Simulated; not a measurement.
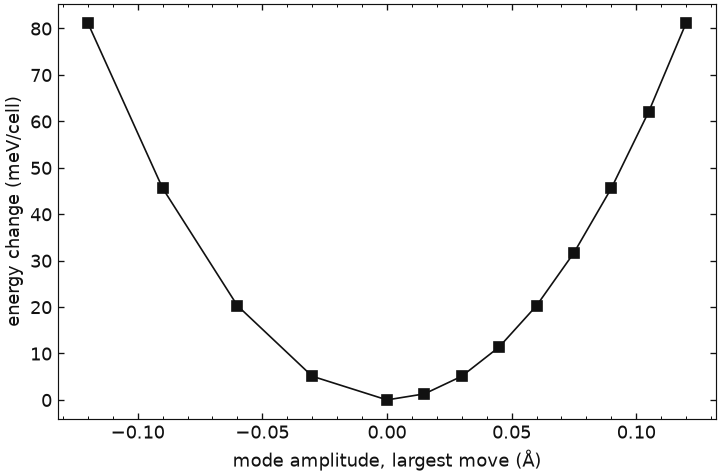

The figure shows the energy change against mode amplitude.

Method: a normal mode of the cell frozen into a crystal at growing amplitude, by plane-wave density functional theory with PAW datasets, free energies less that of the undisturbed cell, pressure positive in compression; scalar-relativistic. Level: r2SCAN, no spin polarisation.

> For which of these solids was it computed?
A. SiC, F-43m (No. 216), 10.3 Å³/atom
B. AlGa₃N₄, Pm (No. 6), 11.1 Å³/atom
C. C, P6_3/mmc (No. 194), 5.6 Å³/atom

B, AlGa₃N₄: energy change from 0.0 meV/cell to 81.2 meV/cell. The others give: SiC, energy change from 0.0 meV/cell to 369.4 meV/cell; C, energy change from 0.0 meV/cell to 946.3 meV/cell.

For SiC, limits of the calculation: reference crystal is not relaxed.

Cost: 26 of the runs behind this (r2SCAN single point; inputs of 2 to 8 atoms) took 1.6 to 9.2 s of wall time each (median 5.6 s), on 1 to 2 threads of various AMD EPYC, Arm Neoverse and Intel Xeon processors. The hosts were shared, and the program was a development build.
